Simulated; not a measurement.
```cif
data_structure
_symmetry_space_group_name_H-M 'P 1'
_symmetry_Int_Tables_number 1
_cell_length_a 6.2004
_cell_length_b 6.2004
_cell_length_c 5.7660
_cell_angle_alpha 90.000
_cell_angle_beta 90.000
_cell_angle_gamma 120.000
_cell_volume 191.98
loop_
_atom_site_label
_atom_site_type_symbol
_atom_site_fract_x
_atom_site_fract_y
_atom_site_fract_z
_atom_site_occupancy
La1 La 0.33333 0.66667 0.75000 1
La2 La 0.66667 0.33333 0.25000 1
Cr1 Cr 0.00000 0.00000 0.00000 1
Cr2 Cr 0.00000 0.00000 0.50000 1
Ge1 Ge 0.19335 0.38670 0.25000 1
Ge2 Ge 0.80665 0.19335 0.75000 1
Ge3 Ge 0.61330 0.80665 0.25000 1
Ge4 Ge 0.80665 0.61330 0.75000 1
Ge5 Ge 0.19335 0.80665 0.25000 1
Ge6 Ge 0.38670 0.19335 0.75000 1
```

Space group P6_3/mmc; not relaxed (largest force 0.3 eV/Å); spin-polarised. Net moment 2.7 μB in the 10-atom cell of the calculation; other magnetic orders weren't tried.

Method: DFT PBE, scalar-relativistic, plane waves, PAW.

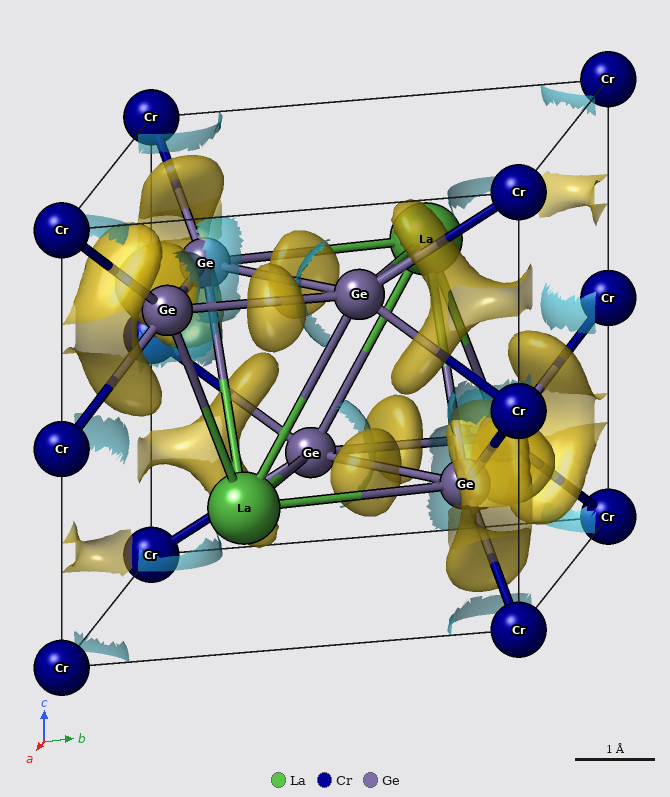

LaCrGe3. Deformation density (self-consistent density less superposed neutral spherical atoms): yellow surfaces at +0.04 and cyan ones at −0.04 e/Å³, in the conventional cell seen slightly off an axis (the regions close to the nuclei are left out). Cores are masked to 1.0 Å (La), 0.9 Å (Cr) and 0.8 Å (Ge).

Core electrons are frozen (PAW), so the fields are smoothed inside the atomic spheres.

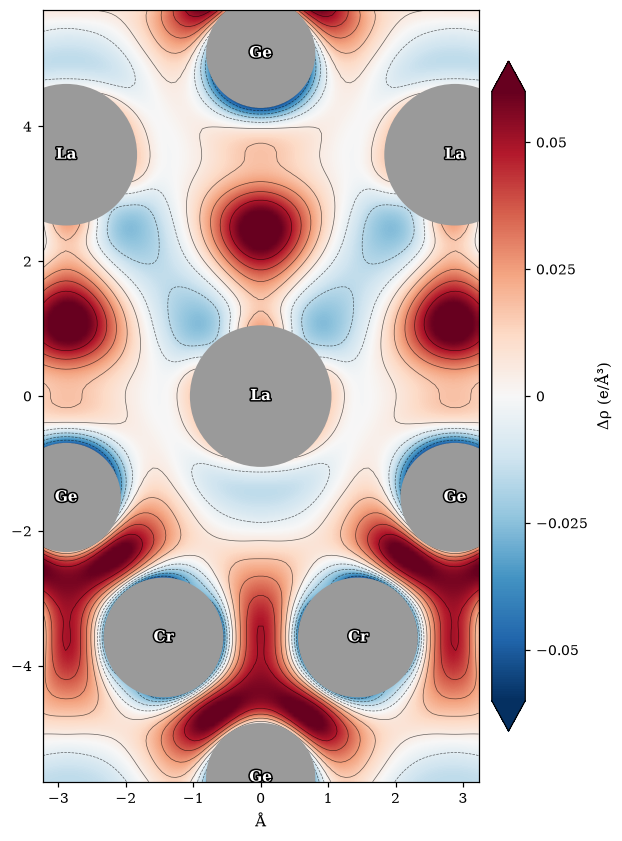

Also shown: a map on the (110) plane of the conventional cell, with grey discs over the atomic cores.

### What does the deformation density say about the bonding?

Cr–Ge (2.53 Å): Δρ is +0.06 e/Å³ at the midpoint.
Ge–Ge (2.60 Å): Δρ is +0.06 e/Å³ at the midpoint (this contact isn't in the plane drawn).
Cr–Cr (2.88 Å): Δρ is +0.05 e/Å³ at the midpoint.
Ge–La (3.11 Å): Δρ is +0.005 e/Å³ at the midpoint (this contact isn't in the plane drawn).
Over the whole cell, outside the masked cores, the largest gain, 0.07 e/Å³, lies 1.4 Å from a germanium nucleus, and the largest loss lies at the edge of the masked core of Ge.
In all about 0.19 e an atom is rearranged against the free atoms.
Bader charges: La +1.38, Cr +0.50 and Ge −0.63 e. Among metals such charges hang on how the charge between the atoms is shared out.

Timing: the run behind this (10 atoms in its input) took 2.1 min (wall time) on 2 threads of Arm Neoverse V1, with a peak memory of 1 GiB. Launch command: `dft run input.yaml --threads 2 --pin off --max-ram 4096MiB --backend cpu --events-out ev --progress --plain --runs-dir out`. The host was shared, and the program was a development build.
